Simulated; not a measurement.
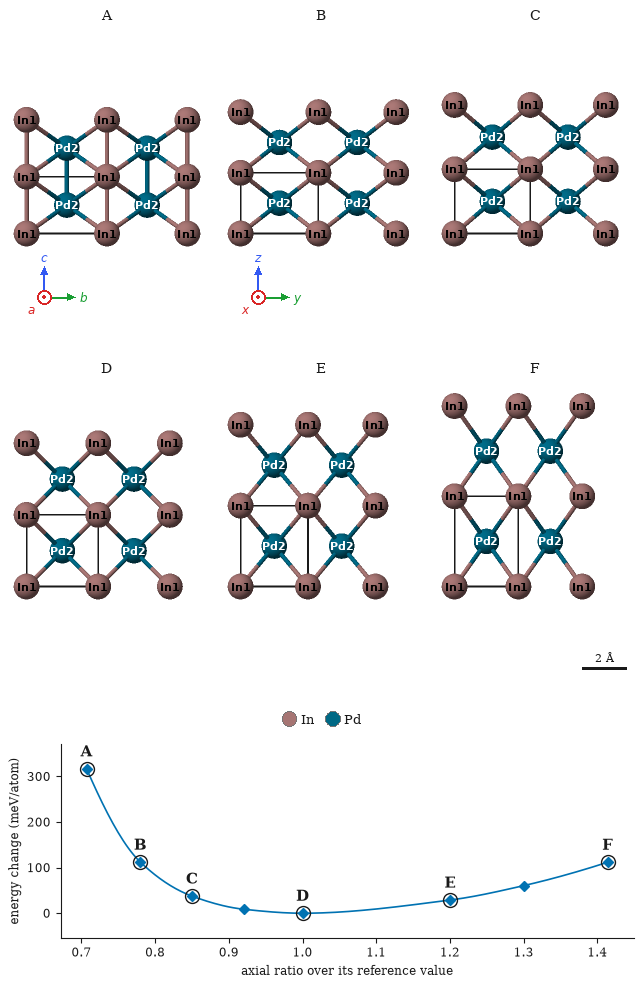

A scan of a crystal of InPd (Pm-3m): the ratio of the cell's length along z to its lengths across, counted as 1 for the reference, is changed at fixed volume (a tetragonal or Bain path), with the atoms kept at their fractional coordinates. x, y and z are the Cartesian axes of the input. The lettered frames are marked on the plot. A ball-and-stick model of the cell of the calculation, repeated 2 × 2 × 2 with one cell outlined, seen along the a axis.

All numbers below come from DFT LDA, scalar-relativistic, plane waves, PAW. Settings: plane-wave cutoff 420 eV; k-point mesh 16 × 16 × 16; occupations gaussian; smearing width 0.15 eV; no spin polarisation. Energies (free energies at the smearing named) are counted from the cell as listed in its source, which wasn't relaxed.

Describe the profile.

Answer. The lowest computed point lies at the relative ratio 1.00 (0 meV/atom). The end points stand at 317 meV/atom (0.707) and 112 meV/atom (1.414). The unrelaxed reference is under a pressure of −6.9 GPa. The distortion takes the space group from Pm-3m to P4/mmm. At the relative ratio 1.414 the cell of the drawing goes a 3.272 → 2.915 Å, b 3.272 → 2.915 Å, c 3.272 → 4.122 Å.

Time and hardware: 8 of the runs behind this (LDA single point; inputs of 2 atoms) took 2.9 to 9.4 s of wall time each (median 6.8 s), on one thread (processor not recorded). The program was a development build.
